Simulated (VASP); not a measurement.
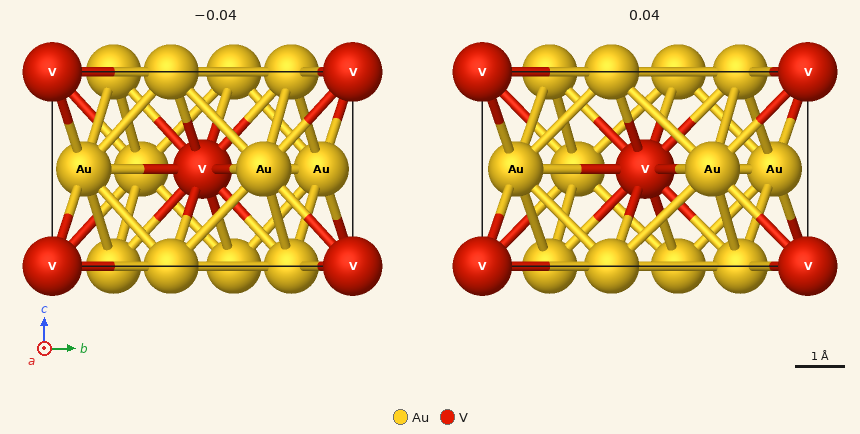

A crystal of VAu$_{4}$ (set up in I4/m), held at several strains, with the atoms relaxed (per unit of the tabulated number the cell is strained by 1.0 along b, 1.0 along a). The picture shows the first and the last member. Style: ball-and-stick. Shown: the conventional cell (2 times the calculation's cell), along the a axis. Lengths and directions refer to the drawn axes.

Computed with VASP 6.6.1: PBE, VASP PAW PBE potentials, recommended. Settings: plane-wave cutoff 520 eV; k-point mesh 6 × 6 × 6; occupations fermi-dirac; smearing width 0.05 eV; collinear spin.

| strain | energy (meV/atom) |
| --- | --- |
| −0.04 | 73.98 |
| −0.02 | ? |
| −0.01 | 6.65 |
| 0.0 | 0.00 |
| 0.01 | −0.20 |
| 0.02 | 5.18 |
| 0.04 | 29.43 |

One row is withheld. What does the calculation give there?

Answer. A parabola through three neighbouring rows (−0.04, −0.01, 0.0) gives, with Lagrange weights, (0.1667)(73.98) + (1.3333)(6.65) + (−0.5000)(0.00) = 21.20 meV/atom. The calculation gives 20.62 meV/atom. The estimate is 0.58 meV/atom too high. From the first member to the last: Au–Au 2.858 → 3.122 Å, Au–V 2.773 → 3.026 Å, Au–Au 2.766 → 2.961 Å.

The whole series:

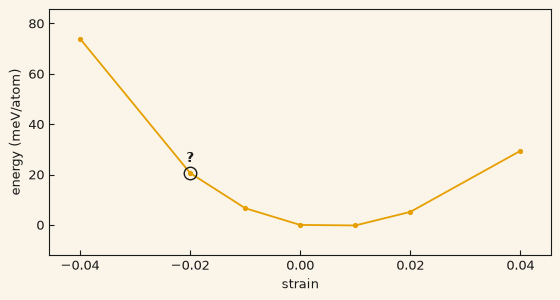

Cost: 7 timed runs behind this (PBE relaxation; inputs of 5 atoms) took 4.6 to 9 min of wall time each (median 6.1 min), on one MPI rank of Intel Xeon 6975P-C (Granite Rapids). Launch command: `mpirun -np 1 vasp_std > vasp.out`. The hosts were shared, so the times are rough.
